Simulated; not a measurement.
Input file:

```
crystal:
  lattice:
    - [-3.6273863795, 0.0, 0.0]
    - [-1.8136931898, -3.141408754, 0.0]
    - [-1.8135118204, -1.0470315377, 11.761575998]
  atoms:
    - { symbol: Zr, position: [-0.083325, -0.083325, 0.25] }
    - { symbol: Zr, position: [-0.249975, -0.249975, 0.75] }
    - { symbol: S, position: [0.0421816164, 0.0421816164, 0.8735425051] }
    - { symbol: S, position: [0.2088316164, 0.2088316164, 0.3735425051] }
    - { symbol: S, position: [0.6245183836, 0.6245183836, 0.1264574949] }
    - { symbol: S, position: [0.4578683836, 0.4578683836, 0.6264574949] }
basis:
  ecutwfc: 420
kpoints:
  mp_grid: { grid: [9, 9, 3] }
hamiltonian:
  xc: pbesol
scf:
  occupations: { method: gaussian, width: 0.05 }
output:
  forces: true
  stress: true
  eigenvalues: true
  write_density: true
  write_potential: true
  elf: true
  volumetric_format: npy
```

Launched as:

```sh
dft run input.yaml --threads 2 --pin off --max-ram 5120MiB --backend cpu --events-out ev --progress --plain --runs-dir out
```

Below, planes, directions and counts refer to the conventional cell (a = 3.63 Å, b = 3.63 Å, c = 35.28 Å, α = 90.00°, β = 90.00°, γ = 120.00°).

Space group R-3m (the run itself found C2/m).

Level of theory: DFT PBEsol, scalar-relativistic, plane waves, PAW.

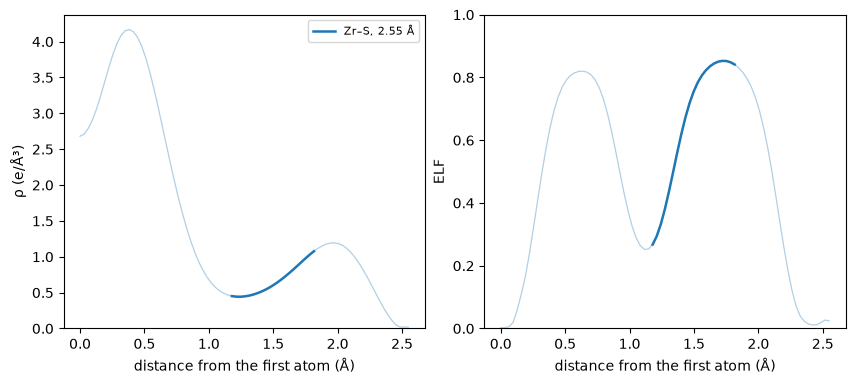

ZrS$_{2}$. Valence charge density (pseudo) and ELF along straight lines between neighbouring atoms. Thin, pale parts lie inside the atomic spheres.

In a PAW calculation such maps are meaningful between the atoms, not at the nuclei.

Question: What can be read from the curves?

Answer: Zr–S (2.55 Å): ρ is about 0.45 e/Å³ halfway; the ELF peaks at about 0.85 in the valence shell of S, 0.8 Å from its nucleus, and is about 0.40 at the midpoint.

A run of the PBEsol single point behind this (6 atoms in its input) took 11 s (wall time) on 2 threads of Arm Neoverse V1, with a peak memory of 0.52 GiB. The host was shared, so the time is rough. The program was a development build.
